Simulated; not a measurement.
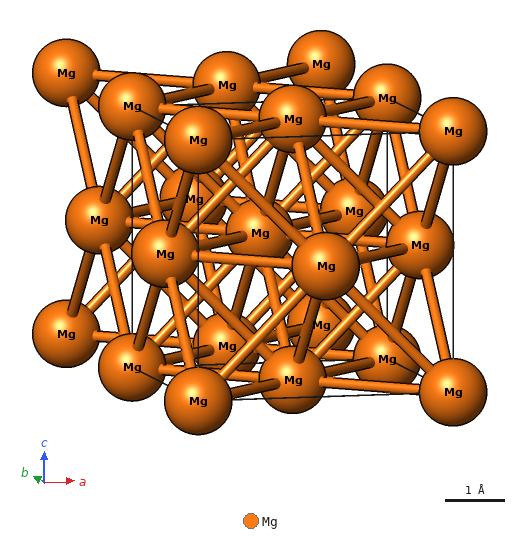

The starting point is a symmetric starting cell of Mg. Style: ball-and-stick. Shown: the conventional cell (4 times the calculation's cell), repeated 1 × 2 × 1 with one cell outlined, slightly off an axis. Lengths and directions refer to the drawn axes.

All numbers below come from DFT PBE, scalar-relativistic, plane waves, PAW. Set-up: plane-wave cutoff 420 eV; k-point mesh 16 × 16 × 16; occupations gaussian; smearing width 0.1 eV; no spin polarisation.

The variant: All lengths are scaled by +0.5 % (volume +1.6 %), the atoms keeping their fractional coordinates. No relaxation follows. The starting cell wasn't computed here and needn't be at equilibrium, so the pressure needn't be due to the change alone.

Input file:
```yaml
crystal:
  lattice:
    - [0.0, 2.255836361, 2.255836361]
    - [2.255836361, 0.0, 2.255836361]
    - [2.255836361, 2.255836361, 0.0]
  atoms:
    - { symbol: Mg, position: [0.0, 0.0, 0.0] }
basis:
  ecutwfc: 420
kpoints:
  mp_grid: { grid: [16, 16, 16] }
hamiltonian:
  xc: pbe
scf:
  occupations: { method: gaussian, width: 0.1 }
output:
  forces: true
  stress: true
  eigenvalues: true
```

Command:
```bash
dft run input.yaml --threads 1 --pin off --max-ram 1331MiB --backend cpu --events-out ev --progress --plain --runs-dir out
```

Question: What is the effect?

Answer: The pressure is 0.3 GPa (not all of it need come from the change, since the unchanged cell can be under pressure at this level too). All forces vanish by symmetry. Near-neighbour distances before and after: Mg–Mg 3.174 → 3.190 Å. The space group stays Fm-3m (No. 225).

The PBE single point behind this took 4.3 s on one thread (processor not recorded). The program was a development build.
